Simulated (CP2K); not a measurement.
**Energy of BaO along an even scaling of the cell**

System: BaO (Fm-3m, 2 atoms in the cell).
Method: Kohn-Sham DFT of a periodic cell, PBEsol, GTH-PBE with UZH-TZVP basis, no spin polarisation (CP2K 2026.2).

The 6 runs differ only in the geometry, by an even scaling of the cell at fixed fractional positions. The structure derives from an entry of the Crystallography Open Database.

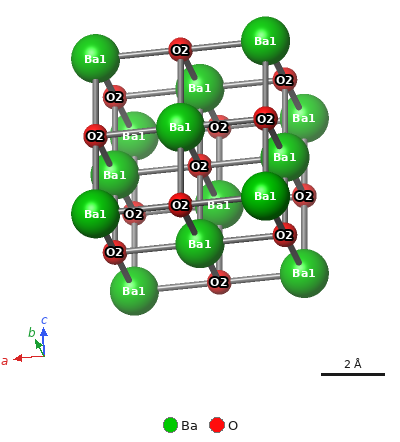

Figure 1. The structure of run 4 (ball-and-stick view of the cell 4 times as large as that of the calculation, set on its symmetry axes, seen at an oblique angle; atoms are numbered from 1 in the order of the input). An atom can appear more than once, as a periodic image.

## Input of run 4
```
&GLOBAL
  PROJECT bao_eos
  RUN_TYPE ENERGY_FORCE
  PRINT_LEVEL LOW
&END GLOBAL
&FORCE_EVAL
  METHOD QS
  STRESS_TENSOR ANALYTICAL
  &DFT
    BASIS_SET_FILE_NAME BASIS_MOLOPT_UZH
    POTENTIAL_FILE_NAME POTENTIAL_UZH
    WFN_RESTART_FILE_NAME previous-RESTART.kp
    &MGRID
      CUTOFF 600
      REL_CUTOFF 60
      NGRIDS 5
    &END MGRID
    &QS
      METHOD GPW
      EPS_DEFAULT 1.0E-10
    &END QS
    &KPOINTS
      SCHEME MONKHORST-PACK 8 8 8
      GAMMA_CENTERED T
      SYMMETRY T
      SYMMETRY_BACKEND SPGLIB
    &END KPOINTS
    &SCF
      SCF_GUESS RESTART
      EPS_SCF 1.0E-6
      MAX_SCF 100
      ADDED_MOS 10
      CHOLESKY OFF
      EPS_EIGVAL 1.0E-7
      &DIAGONALIZATION ON
        ALGORITHM STANDARD
      &END DIAGONALIZATION
      &MIXING ON
        METHOD BROYDEN_MIXING
        ALPHA 0.4
        BETA 1.5
        NBUFFER 8
      &END MIXING
      &SMEAR ON
        METHOD FERMI_DIRAC
        ELECTRONIC_TEMPERATURE [K] 580.226
      &END SMEAR
    &END SCF
    &XC
      &XC_FUNCTIONAL
        &GGA_X_PBE_SOL
        &END GGA_X_PBE_SOL
        &GGA_C_PBE_SOL
        &END GGA_C_PBE_SOL
      &END XC_FUNCTIONAL
    &END XC
    &PRINT
      &KPOINTS ON
      &END KPOINTS
      &MULLIKEN ON
      &END MULLIKEN
      &MO ON
        ENERGIES T
        OCCUPATION_NUMBERS T
        &EACH
          QS_SCF 0
        &END EACH
        ADD_LAST NUMERIC
      &END MO
    &END PRINT
  &END DFT
  &SUBSYS
    &CELL
      ABC 3.9148435921 3.9148435921 3.9148435921
      ALPHA_BETA_GAMMA 59.9999999991 59.9999999993 59.9999999994
      PERIODIC XYZ
    &END CELL
    &COORD
      Ba  0.0000000000 0.0000000000 0.0000000000
      O   3.9148435921 2.2602360018 1.5982282039
    &END COORD
    &KIND Ba
      BASIS_SET TZVP-MOLOPT-PBE-GTH-q10
      POTENTIAL GTH-PBE-q10
    &END KIND
    &KIND O
      BASIS_SET TZVP-MOLOPT-PBE-GTH-q6
      POTENTIAL GTH-PBE-q6
    &END KIND
    &PRINT
      &ATOMIC_COORDINATES ON
      &END ATOMIC_COORDINATES
      &CELL ON
      &END CELL
    &END PRINT
  &END SUBSYS
  &PRINT
    &FORCES ON
    &END FORCES
    &STRESS_TENSOR ON
    &END STRESS_TENSOR
  &END PRINT
&END FORCE_EVAL
```

Command:
```bash
OMP_NUM_THREADS=1 cp2k.psmp -i bao_eos.inp -o bao_eos.out
```

Lattice vectors (Å) and fractional positions of run 4:
```
   3.914844    0.000000    0.000000
   1.957422    3.390354    0.000000
   1.957422    1.130118    3.196456
Ba  0.000000  0.000000  0.000000
O   0.500000  0.500000  0.500000
```

Run 2 has the same physical settings and fractional positions; its lattice vectors (Å) are:
```
   3.836526    0.000000    0.000000
   1.918263    3.322529    0.000000
   1.918263    1.107510    3.132510
```

## Results, with one run withheld

| run | volume per atom (Å³) | free energy per atom, from the lowest run given (meV) | pressure (GPa) | gap on the mesh (eV) |
| --- | --- | --- | --- | --- |
| 1 | 19.549 | 34.72 | 7.36 | 1.46 |
| 2 | 19.965 | ? | ? | ? |
| 3 | 20.381 | 7.69 | 3.20 | 1.65 |
| 4 | 21.213 | 0.00 | −0.12 | 1.81 |
| 5 | 21.629 | 2.17 | −1.52 | 1.88 |
| 6 | 22.045 | 7.78 | −2.78 | 1.94 |

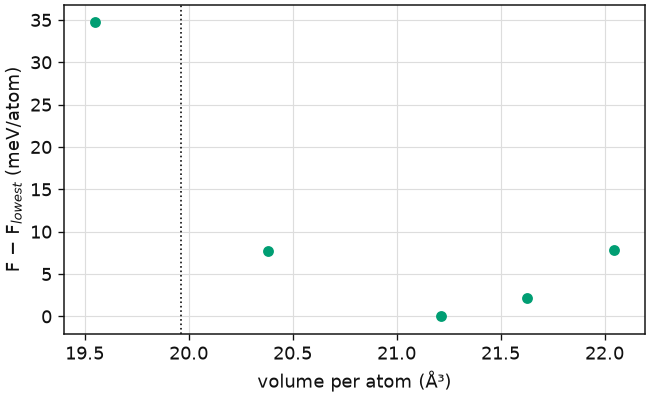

Figure 2. Free energy per atom of the runs given; the dotted line marks run 2.

Fit the runs given and predict run 2.

A cubic polynomial in V^(−2/3) (the Birch–Murnaghan form), fitted to the 5 runs given, misses them by under 0.01 meV per atom. With x = V^(−2/3) − 0.13167 Å⁻², it reads F = 0.7052 + 1382 x + 6.6916e+05 x² + 1.716e+06 x³ (meV per atom). At run 2 it gives 18.51 meV per atom, and the run itself gives 18.50. The slope of the fit gives a pressure −dF/dV of 5.17 GPa there, and the run prints 5.17 GPa. The fit has its minimum at 21.180 Å³ per atom, where V d²F/dV² gives 76.2 GPa: the bulk modulus at this level, since symmetry fixes the shape and the positions. The gap on the mesh goes, without turning, from 1.46 eV in run 1 to 1.94 eV in run 6; run 2 has 1.56 eV. These are gaps of this functional on this mesh, which can miss the band edges; they aren't the measured gap.

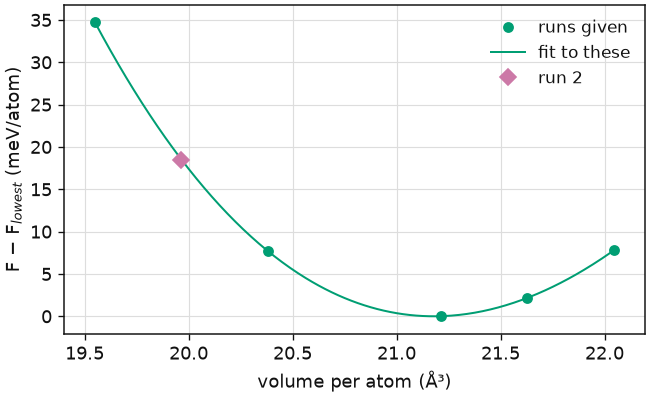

Figure 3. The fit and the withheld run.

## Some lines of the output (run 2)
```
[...]
 CELL| Volume [angstrom^3]:                                            39.930000
 CELL_REF| Volume [angstrom^3]:                                        39.930000
                        Smear method:                                FERMI_DIRAC
  Step     Update method      Time    Convergence         Total energy    Change
  Fermi energy:                                                 0.30468272463091
  Total energy:                                               -41.48332225461776
  Total energy (extrapolated to T->0):                        -41.48332225453540
 MO| E(Fermi):            0.304683 a.u.          8.290839 eV
 MO| Band gap:            0.232599 a.u.          6.329339 eV
 MO| Band gap:            0.190227 a.u.          5.176327 eV
 MO| Band gap:            0.221389 a.u.          6.024306 eV
```

Run times: 6 timed runs behind this (PBEsol single point; inputs of 2 atoms) needed 1.7 to 2.3 min of wall time each (median 1.8 min), on one thread of Arm Neoverse V2. The hosts were shared with other jobs.
